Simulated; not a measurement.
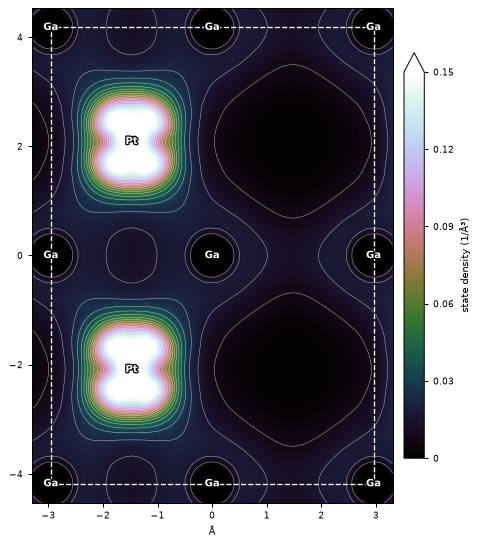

The picture shows: Ga₂Pt. Density of the Kohn–Sham states from −7.4 to −3.7 eV about the Fermi level (the middle third of the occupied valence band), scaled to one electron a cell: a map on the (011) plane of the conventional cell.

Space group Fm-3m; the calculation finds a residual pressure of about 6 GPa at this fixed cell. Spin-orbit coupling, left out here, splits and shifts the levels of such heavy elements, by tenths of an eV up to several eV.

Method: DFT PBE, scalar-relativistic, plane waves, PAW.

Core electrons are frozen (PAW), so the fields are smoothed inside the atomic spheres.

```yaml
crystal:
  lattice:
    - [5.91100, 0.00000, 0.00000]
    - [0.00000, 5.91100, 0.00000]
    - [0.00000, 0.00000, 5.91100]
  atoms:
    - { symbol: Ga, position: [0.25000, 0.25000, 0.25000] }
    - { symbol: Ga, position: [0.75000, 0.75000, 0.25000] }
    - { symbol: Ga, position: [0.75000, 0.25000, 0.75000] }
    - { symbol: Ga, position: [0.25000, 0.75000, 0.75000] }
    - { symbol: Ga, position: [0.75000, 0.25000, 0.25000] }
    - { symbol: Ga, position: [0.25000, 0.75000, 0.25000] }
    - { symbol: Ga, position: [0.25000, 0.25000, 0.75000] }
    - { symbol: Ga, position: [0.75000, 0.75000, 0.75000] }
    - { symbol: Pt, position: [0.00000, 0.00000, 0.00000] }
    - { symbol: Pt, position: [0.50000, 0.50000, 0.00000] }
    - { symbol: Pt, position: [0.50000, 0.00000, 0.50000] }
    - { symbol: Pt, position: [0.00000, 0.50000, 0.50000] }
```

> Which atoms and orbitals make up these states?

Löwdin projections on the PAW files' atomic orbitals give Pt 5d (60 %), Ga 4p (20 %) and Ga 4s (15 %). At the bottom of an sp band the diffuse p orbitals of such a set take a share of s-like charge between the atoms, so the p share there is overstated.
In space (atomic cells sized by Bader volumes) the density divides as Pt about 65 % and Ga about 35 %.

Run time: 6 s on 1 thread of Arm Neoverse N1, on a shared host, peak memory 0.35 GiB.
